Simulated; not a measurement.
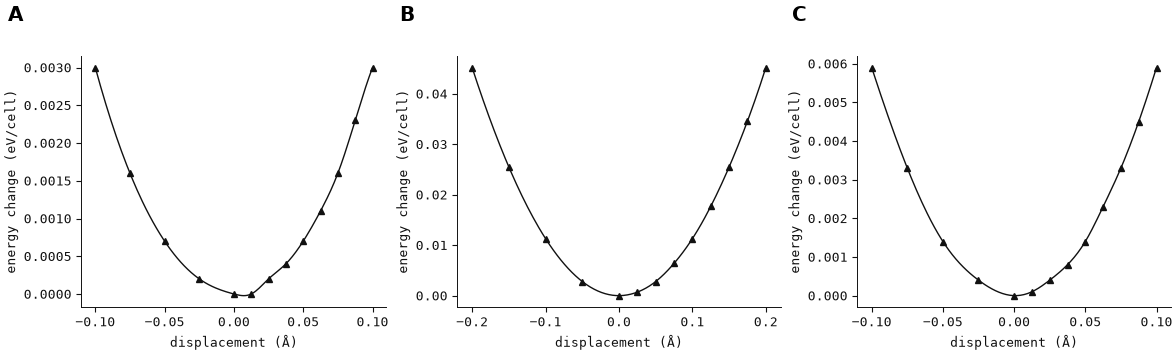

Each panel shows the energy change against displacement for one of these solids: AgCl, Fm-3m (No. 225), 21.3 Å³/atom, moved element Ag, direction [0.0, 0.0, -1.0]; NaF, Fm-3m (No. 225), 12.5 Å³/atom, moved element Na, direction [0.57735, 0.57735, 0.57735]; PbS, Fm-3m (No. 225), 26.1 Å³/atom, moved element S, direction [0.57735, 0.57735, 0.57735].

Method: all atoms of one element of a crystal moved along a line, all else fixed, by plane-wave density functional theory with PAW datasets, free energies less that of the undisturbed cell, pressure positive in compression; scalar-relativistic. Level: PBE, no spin polarisation.

Q: Match the panels to the solids.

A: A is PbS (energy change from 0.0000 eV/cell to 0.0030 eV/cell); B is NaF (energy change from 0.0000 eV/cell to 0.0452 eV/cell); C is AgCl (energy change from 0.0000 eV/cell to 0.0059 eV/cell).

For AgCl, limits of the calculation: reference crystal is not relaxed.

For NaF, limits of the calculation: reference crystal is not relaxed.

For PbS, limits of the calculation: reference crystal is not relaxed.

Timing: 27 of the runs behind this (PBE single point; inputs of 2 atoms) took 0.93 to 9.9 s of wall time each (median 3.8 s), on one thread of various Arm Neoverse processors. The hosts were shared, so the times are rough. The program was a development build.
